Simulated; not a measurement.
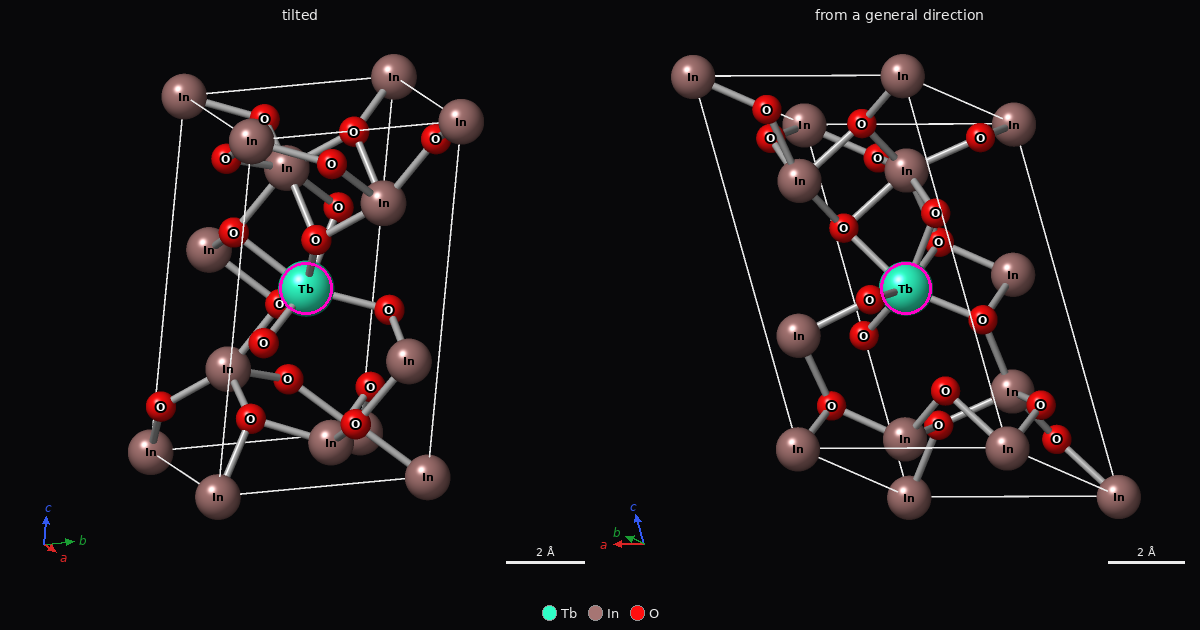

The image is a ball-and-stick drawing of a crystal, viewed slightly off an axis and from a general direction. The supercell is outlined; an atom on or near a face, edge or corner is repeated at each equivalent position. The host is In₂O₃, in a cell of 20 sites, and the cell carries a charge of -1. A ring marks the defect's site.

What imperfection does the supercell contain?

Answer. Terbium on an indium site (a substitutional impurity). It is bonded to six O at about 2.2 to 2.4 Å.

The atoms were relaxed in the host's cell with DFT PBE+U, scalar-relativistic, plane waves, PAW.

A run of the PBE+U relaxation behind this (20 atoms in its input) took 3.3 min (wall time) on 8 threads of Arm Neoverse V1, with a peak memory of 1.7 GiB. The machine was shared, and the program was a development build.
